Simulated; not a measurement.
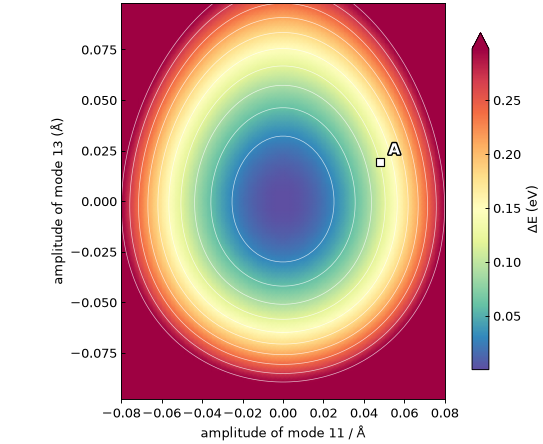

GaN (P6_3mc, No. 186; 8 atoms in the cell). The energy is mapped over two normal modes frozen in (zone-centre modes of the 8-atom cell of this scan, which folds in the wave vector (0, 1/2, 0) of the primitive cell). First axis: amplitude of mode 11 (302 cm⁻¹), largest displacement. Second axis: amplitude of mode 13 (501 cm⁻¹), largest displacement. Nothing is relaxed (the cell and all other modes fixed). The scan uses an 11 × 11 grid; 66 points were computed and 55 follow by symmetry. Points are written as (first, second). All energies are given in eV per cell relative to the lowest grid point. These are results of an electronic-structure code, DFT PBE, scalar-relativistic, plane waves, PAW, not measurements. Settings: cutoff 520 eV, k-mesh 8×6×6 in the order of the run's cell vectors, gaussian smearing 0.05 eV, no spin polarisation.

The picture shows a smooth colour map with a few white contour lines, one colour for all values above the top of the scale, the point A. Between grid points the surface is interpolated.

Is A at rest? If not, where is it pushed?

A, at (0.048 Å, 0.020 Å), is not a stationary point. The computed force is 4.6 eV for each Å towards smaller values of the first coordinate and 1.2 eV for each Å towards smaller values of the second coordinate.

PAW datasets: the set soft_1.

A run of the calculation behind this (8 atoms in its input) took 9.2 min of wall time on 4 threads of Intel Xeon Platinum 8488C (Sapphire Rapids). The command was `dft run input.yaml --threads 4 --pin off --max-ram 8192MiB --backend cpu --events-out ev --progress --plain --runs-dir out`. The host was shared, so the time is rough. The program was a development build.
